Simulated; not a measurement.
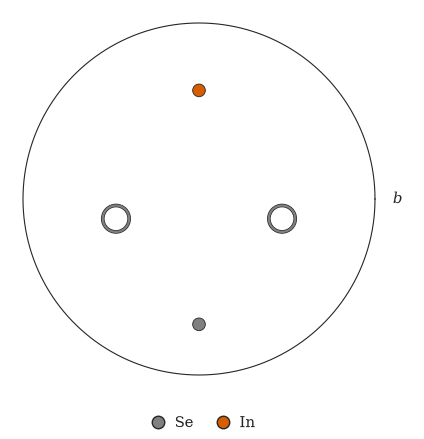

Crystal: InSe, the input geometry of an electronic-structure calculation (not necessarily at equilibrium). Directions from one indium atom at (0.613, 1/2, 0.965) to its bonded neighbours, in stereographic projection down c (filled: above the plane of the page or in it, open: below). Geometry calculated from the standardised cell; symmetry tolerance 0.002 Å.

Neighbours are counted up to 3.20 Å for Se, 3.01 Å for In.

```cif
data_structure
_symmetry_space_group_name_H-M 'P 1'
_symmetry_Int_Tables_number 1
_cell_length_a 11.7590
_cell_length_b 4.1098
_cell_length_c 4.6978
_cell_angle_alpha 90.000
_cell_angle_beta 110.333
_cell_angle_gamma 90.000
_cell_volume 212.89
loop_
_atom_site_label
_atom_site_type_symbol
_atom_site_fract_x
_atom_site_fract_y
_atom_site_fract_z
_atom_site_occupancy
In1 In 0.61320 0.50000 0.96513 1
In2 In 0.88680 0.00000 0.03487 1
Se1 Se 0.84258 0.50000 0.35094 1
Se2 Se 0.65742 0.00000 0.64906 1
In3 In 0.11320 0.00000 0.96513 1
In4 In 0.38680 0.50000 0.03487 1
Se3 Se 0.34258 0.00000 0.35094 1
Se4 Se 0.15742 0.50000 0.64906 1
```

Question: How many neighbours are there, and at what angles?

Answer: 4: 1 Se at 2.68 Å, 2 Se at 2.69 Å, 1 In at 2.79 Å. Angles between bonds: 92° (2×), 100° (1×), 116° (2×), 134° (1×).

Question: What is the site's symmetry in the crystal?

Answer: Point group m (Cs), order 2: one mirror plane. In No. 12, C2/m this is Wyckoff position 4i.
